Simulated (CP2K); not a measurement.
**A series of single points on MnI2**

System: MnI2 (P-3m1, 3 atoms in the cell).
Method: Kohn-Sham DFT of a periodic cell, PBEsol, GTH-PBE with UZH-TZVP basis (short-range sets on d metals), spin-polarised (CP2K 2026.2).

The 6 runs differ only in the geometry, by an even scaling of the cell at fixed fractional positions. The structure derives from an entry of the Crystallography Open Database.

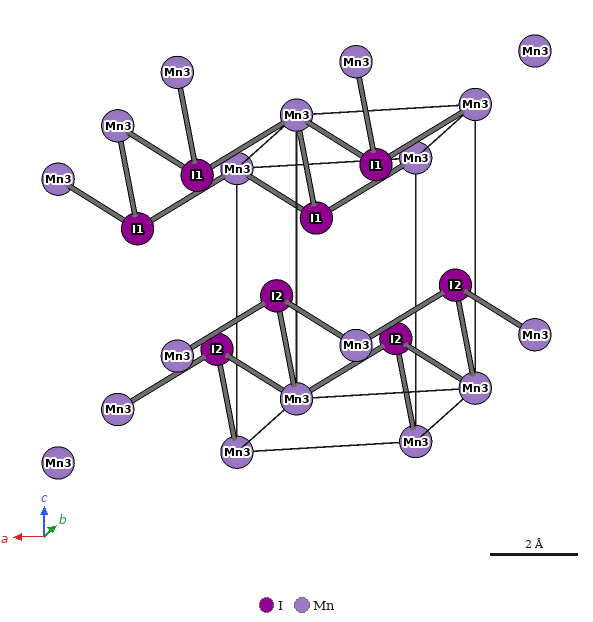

Figure 1. The structure of run 4 (ball-and-stick view of the cell of the calculation, repeated 2 × 2 × 1, seen at an oblique angle; atoms are numbered from 1 in the order of the input).

## Input of run 4
```
&GLOBAL
  PROJECT mni2_eos
  RUN_TYPE ENERGY_FORCE
  PRINT_LEVEL LOW
&END GLOBAL
&FORCE_EVAL
  METHOD QS
  STRESS_TENSOR ANALYTICAL
  &DFT
    BASIS_SET_FILE_NAME BASIS_MOLOPT_UZH
    BASIS_SET_FILE_NAME BASIS_MOLOPT_UCL
    POTENTIAL_FILE_NAME POTENTIAL_UZH
    UKS T
    MULTIPLICITY 6
    WFN_RESTART_FILE_NAME previous-RESTART.kp
    &MGRID
      CUTOFF 500
      REL_CUTOFF 60
      NGRIDS 5
    &END MGRID
    &QS
      METHOD GPW
      EPS_DEFAULT 1.0E-10
    &END QS
    &KPOINTS
      SCHEME MONKHORST-PACK 7 7 4
      GAMMA_CENTERED T
      SYMMETRY T
      SYMMETRY_BACKEND SPGLIB
    &END KPOINTS
    &SCF
      SCF_GUESS RESTART
      EPS_SCF 1.0E-6
      MAX_SCF 150
      ADDED_MOS 15 20
      CHOLESKY OFF
      EPS_EIGVAL 1.0E-7
      &DIAGONALIZATION ON
        ALGORITHM STANDARD
      &END DIAGONALIZATION
      &MIXING ON
        METHOD PULAY_MIXING
        ALPHA 0.4
        BETA 1.5
        NBUFFER 6
      &END MIXING
      &SMEAR ON
        METHOD FERMI_DIRAC
        ELECTRONIC_TEMPERATURE [K] 580.226
      &END SMEAR
    &END SCF
    &XC
      &XC_FUNCTIONAL
        &PBE
          PARAMETRIZATION PBESOL
        &END PBE
      &END XC_FUNCTIONAL
    &END XC
    &PRINT
      &KPOINTS ON
      &END KPOINTS
      &MULLIKEN ON
      &END MULLIKEN
      &MO ON
        ENERGIES T
        OCCUPATION_NUMBERS T
        &EACH
          QS_SCF 0
        &END EACH
        ADD_LAST NUMERIC
      &END MO
    &END PRINT
  &END DFT
  &SUBSYS
    &CELL
      A 4.1875504718 0.0000000000 0.0000000000
      B -2.0937752359 3.6265250881 0.0000000000
      C 0.0000000000 0.0000000000 6.8651668792
      PERIODIC XYZ
    &END CELL
    &COORD
      SCALED
      I   0.6666666667 0.3333333333 0.7500000000
      I   0.3333333333 0.6666666667 0.2500000000
      Mn  0.0000000000 0.0000000000 0.0000000000
    &END COORD
    &KIND I
      BASIS_SET TZVP-MOLOPT-PBE-GTH-q7
      POTENTIAL GTH-PBE-q7
    &END KIND
    &KIND Mn
      BASIS_SET TZVP-MOLOPT-SR-GTH-q15
      POTENTIAL GTH-PBE-q15
      POTENTIAL_FILE_NAME GTH_POTENTIALS
      MAGNETIZATION 4.0
    &END KIND
    &PRINT
      &ATOMIC_COORDINATES ON
      &END ATOMIC_COORDINATES
      &CELL ON
      &END CELL
      &SYMMETRY ON
      &END SYMMETRY
    &END PRINT
  &END SUBSYS
  &PRINT
    &FORCES ON
    &END FORCES
    &STRESS_TENSOR ON
    &END STRESS_TENSOR
  &END PRINT
&END FORCE_EVAL
```

Command:
```bash
OMP_NUM_THREADS=1 cp2k.psmp -i mni2_eos.inp -o mni2_eos.out
```

Run 2 differs from it as follows:
```diff
-      A 4.1875504718 0.0000000000 0.0000000000
-      B -2.0937752359 3.6265250881 0.0000000000
-      C 0.0000000000 0.0000000000 6.8651668792
+      A 4.1037768917 0.0000000000 0.0000000000
+      B -2.0518884458 3.5539750396 0.0000000000
+      C 0.0000000000 0.0000000000 6.7278265388
```

## Results, with one run withheld

```csv
run,volume per atom (Å³),"free energy per atom, from the lowest run given (meV)",pressure (GPa),gap on the mesh (eV)
1,32.026,0.00,0.32,1.09
2,32.708,?,?,?
3,33.389,4.00,−1.13,1.25
4,34.752,18.65,−2.27,1.38
5,35.433,29.33,−2.74,1.44
6,36.115,41.92,−3.17,1.49
```

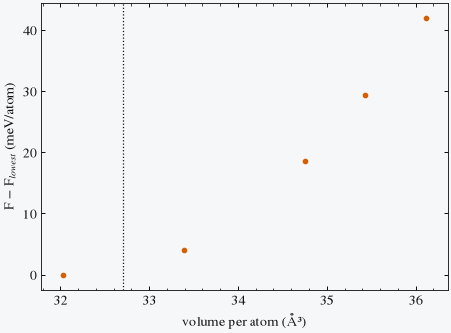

Figure 2. Free energy per atom of the runs given; the dotted line marks run 2.

What should run 2 give?

A cubic polynomial in V^(−2/3) (the Birch–Murnaghan form), fitted to the 5 runs given, misses them by at most 0.01 meV per atom. With x = V^(−2/3) − 0.09475 Å⁻², it reads F = 12.598 − 6466.7 x + 8.1649e+05 x² + 5.0085e+05 x³ (meV per atom). At run 2 it gives 0.52 meV per atom, and the run itself gives 0.60. The slope of the fit gives a pressure −dF/dV of −0.48 GPa there, and the run prints −0.45 GPa. The fit has its minimum at 32.252 Å³ per atom, where V d²F/dV² gives 35.4 GPa. Cell shape and fractional positions are held, so this is the stiffness under even scaling; the relaxed bulk modulus wasn't computed and can be far lower in a crystal of layers, chains or molecules like this one. The gap on the mesh goes, without turning, from 1.09 eV in run 1 to 1.49 eV in run 6; run 2 has 1.17 eV. These are gaps of this functional on this mesh, which can miss the band edges; they aren't the measured gap.

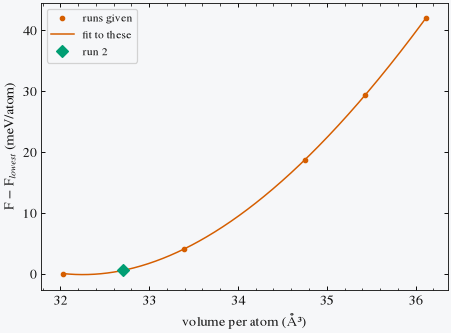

Figure 3. The fit and the withheld run.

## Some lines of the output (run 2)
```
[...]
 CELL_REF| Volume [angstrom^3]:                                        98.123471
                        Smear method:                                FERMI_DIRAC
  Step     Update method      Time    Convergence         Total energy    Change
  Fermi energy:                                                 0.16105821171231
  Total energy:                                              -126.89718741829715
  Total energy (extrapolated to T->0):                       -126.89718740616280
 MO| E(Fermi):            0.161058 a.u.          4.382617 eV
 MO| Band gap:            0.122949 a.u.          3.345612 eV
 MO| Band gap:            0.131564 a.u.          3.580025 eV
 MO| Band gap:            0.117668 a.u.          3.201921 eV
 MO| Band gap:            0.133424 a.u.          3.630663 eV
 MO| Band gap:            0.143592 a.u.          3.907330 eV
 MO| Band gap:            0.129174 a.u.          3.515011 eV
 MO| Band gap:            0.111885 a.u.          3.044556 eV
```

Time and hardware: 6 timed runs behind this (PBEsol single point; inputs of 3 atoms) needed 35 to 50 s of wall time each (median 46 s), on one thread of Arm Neoverse V1. The hosts were shared, so the times are rough.
